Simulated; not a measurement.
## WSi2: single-point calculation

- system: WSi2 (C222, 18 atoms in the cell)
- method: DFT PBEsol, scalar-relativistic, plane waves, PAW, no spin polarisation

The structure derives from a Materials Project entry. It belongs to a series of runs on one base structure; here: the crystal opened by +0.75 A across the cut. Figures and captions count atoms from 1; the log counts them from 0 in places.

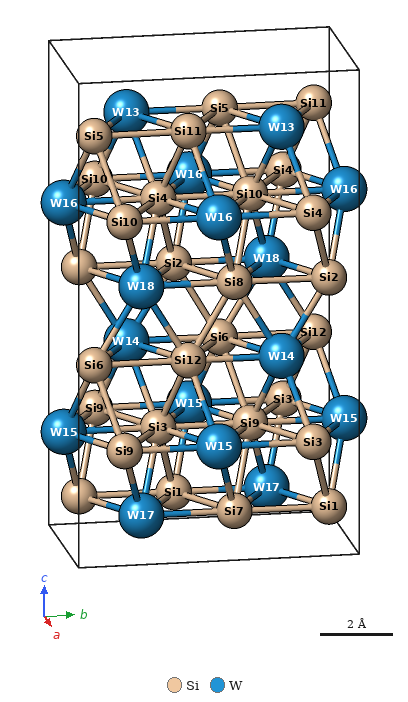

*The structure (ball-and-stick view of the cell 2 times as large as that of the calculation, set on its symmetry axes, seen slightly off an axis; atoms are numbered from 1 in the order of the input). An atom can appear more than once, as a periodic image.*

Results in brief

- outcome: converged
- space group (tolerance 0.01 Å): C222 (21)
- electrons treated: 132
- free energy: −69001.6746 eV
- Fermi energy: 15.928 eV
- gap on the k-point mesh: none (metallic)
- pressure: −5.23 GPa
- largest force (length of the vector): 1.311 eV/Å
- hardware: 2 threads of AMD EPYC (Zen 5), 16 GiB of memory available, shared host
- wall time: 25 s (CPU time 51 s)
- peak memory: 1.2 GiB

Remarks

Spin–orbit coupling is left out, which matters for W.

Input
```yaml
crystal:
  lattice:
    - [-4.5760866017, 0.0, 0.0]
    - [-2.2880433008, -3.963007247, 0.0]
    - [0.0, 0.0, 13.9566149396]
  atoms:
    - { symbol: Si, position: [0.8361793875, 0.3276412251, 0.0788709411] }
    - { symbol: Si, position: [0.8361793875, 0.3276412251, 0.5520019617] }
    - { symbol: Si, position: [0.6723587749, 0.1638206125, 0.2365812813] }
    - { symbol: Si, position: [0.6723587749, 0.1638206125, 0.7097123019] }
    - { symbol: Si, position: [0.1638206125, 0.1638206125, 0.867422642] }
    - { symbol: Si, position: [0.1638206125, 0.1638206125, 0.3942916215] }
    - { symbol: Si, position: [0.1638206125, 0.6723587749, 0.0788709411] }
    - { symbol: Si, position: [0.1638206125, 0.6723587749, 0.5520019617] }
    - { symbol: Si, position: [0.3276412251, 0.8361793875, 0.2365812813] }
    - { symbol: Si, position: [0.3276412251, 0.8361793875, 0.7097123019] }
    - { symbol: Si, position: [0.8361793875, 0.8361793875, 0.867422642] }
    - { symbol: Si, position: [0.8361793875, 0.8361793875, 0.3942916215] }
    - { symbol: W, position: [0.5, 0.5, 0.867422642] }
    - { symbol: W, position: [0.5, 0.5, 0.3942916215] }
    - { symbol: W, position: [1.0, 0.5, 0.2365812813] }
    - { symbol: W, position: [1.0, 0.5, 0.7097123019] }
    - { symbol: W, position: [0.5, 0.0, 0.0788709411] }
    - { symbol: W, position: [0.5, 0.0, 0.5520019617] }
basis:
  ecutwfc: 420
kpoints:
  mp_grid: { grid: [10, 10, 3] }
hamiltonian:
  xc: pbesol
scf:
  occupations: { method: gaussian, width: 0.15 }
output:
  forces: true
  stress: true
  eigenvalues: true
  write_density: true
  write_potential: true
  elf: true
  volumetric_format: npy
```

Launched with:
```bash
dft run input.yaml --threads 2 --pin off --max-ram 5120MiB --backend cpu --events-out ev --progress --plain --runs-dir out
```

Output
```
Engine: dft, x86_64-unknown-linux-gnu
Pseudopotentials: kind: paw
Pseudopotential: Si, paw, valence charge 4, recommended cutoff 420 eV (normal), Si.paw
Pseudopotential: W, paw, valence charge 14, recommended cutoff 420 eV (normal), W.paw
Functional definition: PBEsol
  exchange = pbesol_x
  correlation = pbesol_c
Crystal: 18 atoms, lattice volume = 253.104 Å³
Basis set: ecut = 420 eV, 4985 PW (Γ), exchange–correlation on 64×64×192 points (8 copies of the dense FFT grid, shifted against one another)
Bands: 84, of which v1, the nominal top of the filled ones, is band 66 counted from 1 (65 counted from 0)
Symmetry: 4 space group operations
Space group: C222 (ITA 21), of the structure as read, at distance tolerance 6.3e-5 Å
k-points: 62 of 300 (time reversal used)
Non-local potential: Si, projectors of the file, l = 0: 2, l = 1: 2, l = 2: 2
Non-local potential: W, projectors of the file, l = 0: 3, l = 1: 2, l = 2: 2, l = 3: 1
PAW form: soft (Blöchl's): semilocal exchange-correlation on the pseudo side does not see the compensation charge
PAW frozen core: Si, regenerated for the run's functional, and the local potential with it (the file was generated under x = pbe(κ = 0.804, μ = 0.2195149727645171), c = pbe(β = 0.06672455060314922))
PAW frozen core: W, regenerated for the run's functional, and the local potential with it (the file was generated under x = pbe(κ = 0.804, μ = 0.2195149727645171), c = pbe(β = 0.06672455060314922))
PAW one-centre angular grid: Si, 110 points (default); XC on 64 Gauss nodes
PAW one-centre angular grid: W, 590 points (default); XC on 64 Gauss nodes
Initial density: superposition of atomic densities (neutral atoms: chi_scale 0, normalization atom), corrected by the library's trained network
Initial wavefunctions: pseudopotential atomic-orbital guess
Functional: x = pbesol(κ = 0.804, μ = 0.12345679012345678), c = pbesol(β = 0.046)
SCF iter   1: F=—  HF=-69001.808470 eV  |F-HF|=—  |Δ(HF+E_count)|=         —  Δρ=1.02e-2  dr2=1.51e0  ethr=1.77e-3  ⟨swp⟩=7.4  Hψ=23437  notcnv=0
preconditioner: auto → Kerker (q_TF=auto, 2.448 Å⁻¹)  [metal: Δε(μ)=0.055 eV  Ē_g=7.284 eV  σ=0.150 eV  W_gap=0.20  n_scr=64 (ndim 8)  ℏωp=21.4 eV  f_vac=0.000  D(μ)=1.43/eV (n_scr^D=4)]
SCF iter   2: F=—  HF=-69001.726108 eV  |F-HF|=—  |Δ(HF+E_count)|=   8.24e-2  Δρ=5.46e-3  dr2=7.37e-1  ethr=1.14e-3  ⟨swp⟩=1.0  Hψ=6014  notcnv=0
SCF iter   3: F=—  HF=-69001.678471 eV  |F-HF|=—  |Δ(HF+E_count)|=   4.76e-2  Δρ=1.05e-3  dr2=7.34e-2  ethr=5.58e-4  ⟨swp⟩=1.6  Hψ=4635  notcnv=0
SCF iter   4: F=—  HF=-69001.674502 eV  |F-HF|=—  |Δ(HF+E_count)|=   3.97e-3  Δρ=4.60e-4  dr2=5.05e-3  ethr=5.56e-5  ⟨swp⟩=1.7  Hψ=4684  notcnv=0
SCF iter   5: F=—  HF=-69001.674236 eV  |F-HF|=—  |Δ(HF+E_count)|=   2.66e-4  Δρ=1.17e-4  dr2=9.87e-5  ethr=3.82e-6  ⟨swp⟩=2.0  Hψ=5272  notcnv=0
SCF iter   6: F=—  HF=-69001.674627 eV  |F-HF|=—  |Δ(HF+E_count)|=   3.91e-4  Δρ=2.42e-5  dr2=4.02e-6  ethr=7.48e-8  ⟨swp⟩=2.1  Hψ=7458  notcnv=0  defer=46
SCF iter   7: F=—  HF=-69001.674627 eV  |F-HF|=—  |Δ(HF+E_count)|=   6.22e-7  Δρ=4.92e-6  dr2=1.19e-7  ethr=3.04e-9  ⟨swp⟩=2.1  Hψ=6562  notcnv=0  defer=46
SCF iter   8: F=-69001.674627 eV  HF=-69001.674627 eV  |F-HF|=6.75e-9  |Δ(HF+E_count)|=   1.81e-8  Δρ=1.10e-6  dr2=8.70e-9  ethr=7.58e-11  ⟨swp⟩=18.2  Hψ=39933  notcnv=0
SCF 1 converged in 8 iterations: F = -69001.674627 eV  dr2 = 8.70e-9
  greatest PAW one-centre occupation: 1.000 electrons in one spin orbital (limit 2), on the W atom at site 16 (counted from 0), in its partial waves of l = 0
```

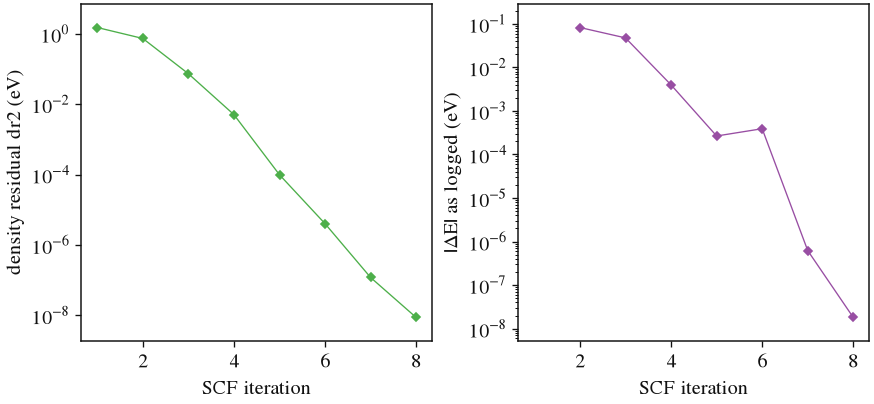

*Convergence of the self-consistent field: density residual dr2 and size of the energy change against the SCF iteration.*

The residual falls at every step.

```
SCF converged after 8 iterations
Free energy (F): -69001.674627 eV
Harris-Foulkes:  -69001.674627 eV  (|F-HF|=6.75e-9)
Internal energy: -69001.646612 eV  (E = F + TS)
E sigma→0 (E₀):  -69001.660619 eV
Entropy (-TS):   -0.028015 eV (-1.556 meV/atom)
Fermi energy:    15.927731 eV
--- Per-component energies (eV) ---
  E_band       = -591.806381
  E_kinetic    = 3240.678073
  E_local      = -6385.658222  (includes V_loc(G=0)·N_el)
  E_nonlocal   = 321.000967
  E_hartree    = 2527.160550
  E_xc         = -2271.222108
  E_vxc        = -2025.322141  (∫ρ·V_xc dr)
  E_paw        = -56605.471846  (= ΣΔE_a)
  E_vpaw       = -796.822865  (= ΣTr[D̂ρ^β])
  E_aug_tail   = -0.000370  (compensation charges beyond the density's cutoff)
  E_ewald      = -9829.843137
  E_core_change = 1.709481  (= ΣΔE_core)
  E_smearing   = -0.028015  (= −TS)
  E_closure    = -0.000000  (closes the sum)
  Σ components = -69001.674627   (vs F -69001.674627, Δ=0.00e0)
--- Forces (eV/Å), atoms counted from 1 ---
  atom   1  Si    -0.07137608    -0.26380240    -1.28257177
  atom   2  Si    -0.01423152     0.03267313     0.05592071
  atom   3  Si    -0.06061480     0.06749021    -0.29766214
  atom   4  Si    -0.08875564     0.01874885     0.29766214
  atom   5  Si    -0.19277154    -0.19371470     1.28257177
  atom   6  Si     0.03541152     0.00401170    -0.05592071
  atom   7  Si     0.07137608     0.26380240    -1.28257177
  atom   8  Si     0.01423152    -0.03267313     0.05592071
  atom   9  Si     0.06061480    -0.06749021    -0.29766214
  atom  10  Si     0.08875564    -0.01874885     0.29766214
  atom  11  Si     0.19277154     0.19371470     1.28257177
  atom  12  Si    -0.03541152    -0.00401170    -0.05592071
  atom  13  W      0.00000000    -0.00000000     1.19773385
  atom  14  W      0.00000000     0.00000000     0.11842449
  atom  15  W     -0.00000000     0.00000000     0.54523039
  atom  16  W     -0.00000000     0.00000000    -0.54523039
  atom  17  W     -0.00000000    -0.00000000    -1.19773385
  atom  18  W      0.00000000    -0.00000000    -0.11842449
  max |Σ_I F_I| component: 1.94e-16 eV/Å
--- Stress (GPa, compression-positive) ---
       -3.582270      -0.209373      -0.000000
       -0.209373      -3.824032      -0.000000
       -0.000000      -0.000000      -8.288520
  P = ⅓ Tr σ = -5.2316 GPa (-52.316 kbar)
--- Band table (eV; the first three rows and the last of 62) ---
  k-point 0: bands = ["-57.9505", "-57.9498", "-57.9145", "-57.9055", "-57.8493", "-57.8493", "-22.3704", "-22.3435", "-22.3422", "-22.3262", "-22.3077", "-22.2936", "-22.2669", "-22.2654", "-22.2643", "-22.2198", "-22.2064", "-22.1931", "-22.1822", "-22.1742", "-22.1740", "-22.1557", "-22.1534", "-22.1451", "1.7269", "2.4552", "3.1689", "4.6896", "5.3526", "6.6897", "8.7074", "8.9301", "9.1497", "9.2657", "9.3589", "9.5840", "9.9509", "10.0046", "10.1674", "10.2843", "10.4493", "10.7131", "10.7945", "10.8891", "11.1602", "11.2429", "11.3518", "11.4033", "11.7939", "12.3677", "12.4544", "12.4919", "12.5784", "12.6827", "12.8212", "13.0401", "13.1118", "13.3851", "13.5144", "13.6429", "14.6609", "14.8011", "14.9770", "15.0068", "15.2658", "15.5903", "17.2666", "17.2816", "17.3538", "17.4525", "18.2329", "18.4993", "18.6351", "18.7888", "18.8935", "18.9341", "18.9653", "19.0612", "19.0895", "19.1613", "19.2230", "19.2245", "19.2473", "19.3551"]
  k-point 1: bands = ["-57.9505", "-57.9498", "-57.9145", "-57.9055", "-57.8493", "-57.8493", "-22.3671", "-22.3561", "-22.3317", "-22.3262", "-22.3077", "-22.2939", "-22.2680", "-22.2671", "-22.2629", "-22.2199", "-22.2038", "-22.1974", "-22.1799", "-22.1751", "-22.1726", "-22.1567", "-22.1518", "-22.1463", "1.7503", "2.3498", "3.3843", "4.3314", "5.7596", "6.4560", "8.7267", "9.0752", "9.1899", "9.2631", "9.3416", "9.5893", "9.9817", "9.9970", "10.2158", "10.3064", "10.4372", "10.4862", "10.7080", "10.8314", "11.1287", "11.1540", "11.2280", "11.2505", "12.1663", "12.4806", "12.4967", "12.5744", "12.6966", "12.7993", "12.9529", "13.0275", "13.1634", "13.4376", "13.4869", "13.5828", "14.0453", "14.6895", "14.7772", "15.0093", "15.6341", "15.8282", "17.0903", "17.2630", "17.2987", "17.4705", "17.9181", "18.5647", "18.6219", "18.8148", "18.9382", "18.9668", "19.0143", "19.0240", "19.0969", "19.1975", "19.2074", "19.2306", "19.4397", "19.4969"]
  k-point 2: bands = ["-57.9504", "-57.9498", "-57.9143", "-57.9057", "-57.8493", "-57.8493", "-22.3703", "-22.3462", "-22.3448", "-22.3278", "-22.3076", "-22.2941", "-22.2718", "-22.2645", "-22.2588", "-22.2198", "-22.2063", "-22.1944", "-22.1839", "-22.1761", "-22.1721", "-22.1551", "-22.1522", "-22.1430", "1.8344", "2.5588", "3.2688", "4.7750", "5.4395", "6.7706", "8.1418", "8.5439", "8.6733", "8.9884", "9.2209", "9.4645", "9.8137", "9.8817", "10.1088", "10.4652", "10.5944", "10.7586", "11.0240", "11.2137", "11.3734", "11.5199", "11.7206", "11.8360", "12.0501", "12.3558", "12.3964", "12.5689", "12.6099", "12.6519", "12.8343", "12.9379", "13.0869", "13.2972", "13.4185", "13.5165", "14.5334", "14.6329", "14.7867", "15.0468", "15.3599", "15.5990", "16.8769", "17.0360", "17.1160", "17.3868", "18.0247", "18.1185", "18.2897", "18.4508", "18.5312", "18.5873", "18.7741", "18.7858", "18.8728", "19.0299", "19.1792", "19.2204", "19.3535", "19.4011"]
  k-point 61: bands = ["-57.9502", "-57.9495", "-57.9141", "-57.9052", "-57.8498", "-57.8498", "-22.3802", "-22.3699", "-22.3468", "-22.3394", "-22.3208", "-22.3161", "-22.2907", "-22.2450", "-22.2422", "-22.2079", "-22.2054", "-22.2028", "-22.2012", "-22.1921", "-22.1774", "-22.1548", "-22.1232", "-22.1168", "3.9487", "4.4131", "4.5362", "4.8063", "5.3241", "5.9334", "6.2548", "6.4183", "7.5061", "7.7742", "8.1712", "8.2218", "9.5546", "10.0235", "10.0392", "10.0858", "10.3062", "10.5432", "10.8566", "11.2976", "11.4110", "11.8521", "11.8789", "12.0418", "12.3397", "12.5372", "12.6568", "12.7887", "12.9646", "13.0369", "13.0644", "13.3213", "13.4973", "13.6360", "13.7627", "13.9823", "14.0590", "14.2872", "14.7459", "15.0846", "15.5645", "15.6804", "15.9773", "16.7684", "16.9998", "17.2367", "17.3870", "17.4844", "18.0819", "18.1512", "18.3407", "18.5979", "18.6416", "18.7059", "18.8906", "19.0258", "19.1392", "19.1628", "19.6609", "19.8277"]
```

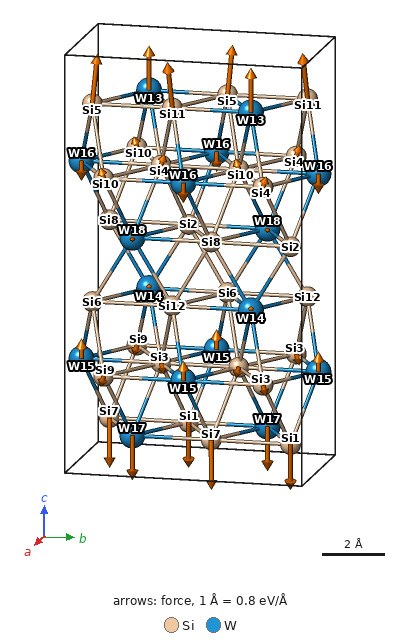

*Forces on the atoms as orange arrows (ball-and-stick view of the cell 2 times as large as that of the calculation, set on its symmetry axes, seen slightly off an axis; atoms are numbered from 1 in the order of the input); the smallest are left out.*

The largest act on Si1, Si5, Si7, Si11 (1.31 eV/Å); W13, W17 (1.20 eV/Å); W15, W16 (0.55 eV/Å). The geometry is not a stationary point of this energy.

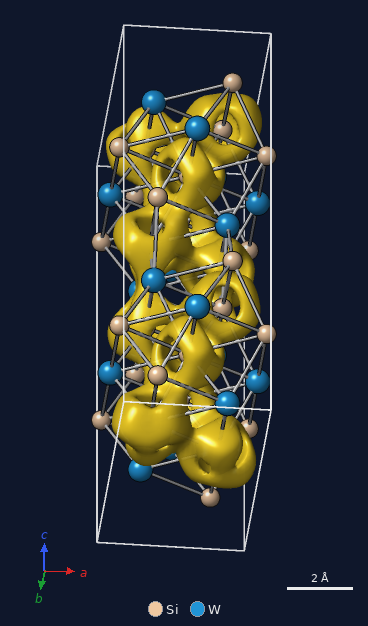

*Isosurface of the electron localisation function at 0.6 (yellow), seen at an oblique angle. Only the valence region is drawn (cores and ρ < 0.01 e/Å³ removed). Sticks mark near contacts. The outline is the cell set on symmetry axes.*

Values along some short contacts: Si–Si (2.56 Å): the ELF peaks at about 0.70 between the atoms. Si–W (2.57 Å): the ELF is about 0.45 at the midpoint. In a PAW calculation such maps are meaningful between the atoms, not at the nuclei.

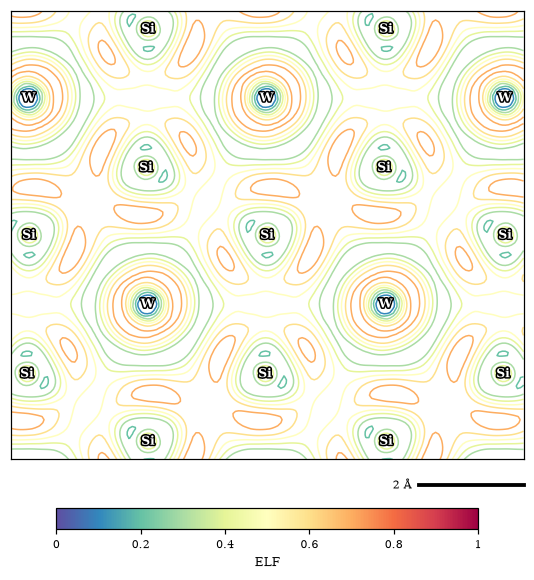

*ELF on the (001) plane of the conventional cell.*

Atoms in the plane: Si and W. Si–Si (2.60 Å): the ELF peaks at about 0.65 between the atoms. Si–W (2.63 Å): the ELF is about 0.45 at the midpoint. Si–Si (2.66 Å): the ELF is about 0.45 at the midpoint. The strong features right at W lie inside the PAW spheres (semicore, d or f shells) and say nothing about bonding.
